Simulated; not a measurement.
One cell, run at 4 values of the smearing width.
- system: Al₂Cu (P4/mmm, 3 atoms in the cell)
- method: DFT PBE, scalar-relativistic, plane waves, PAW; cutoff 420 eV, 10×10×14 k-mesh, Fermi–Dirac smearing
ΔE is the free energy less its value at the smallest setting, 0.01 eV.
Dashed lines or grey bands mark the tolerance: 1 meV/atom.
On logarithmic panels, open markers lie below the reference value and filled ones above.
Values: 0.3 eV, 0.2 eV, 0.05 eV and 0.01 eV.

How do the results converge (to 1 meV/atom and 0.1 GPa)?

The free energy at the last setting but one, 0.05 eV, is still more than 1 meV/atom from the smallest setting's value, so the scan doesn't show it converged. It is off by 47 meV/atom at 0.3 eV, 20 meV/atom at 0.2 eV and 1.2 meV/atom at 0.05 eV (always below it). The pressure is within 0.1 GPa of the smallest setting's value from 0.05 eV down. It is 1.15 GPa at 0.3 eV, 0.81 GPa at 0.2 eV and 0.51 GPa at 0.01 eV. The free energy falls with the width because it holds the −TS term of the fractional occupations.

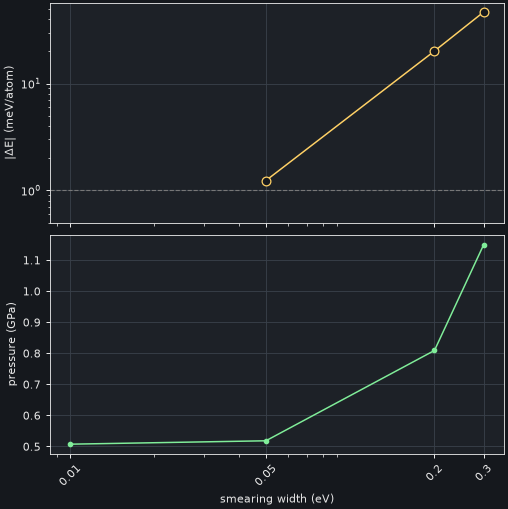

Cost: 4 timed runs behind this (PBE single point; inputs of 3 atoms) took 14 to 16 s of wall time each, on one thread of AMD EPYC (Zen 3). Launch command: `dft run input.yaml --threads 1 --pin off --max-ram 2560MiB --backend cpu --events-out ev --progress --plain --runs-dir out`. The hosts were shared with other jobs. The program was a development build.
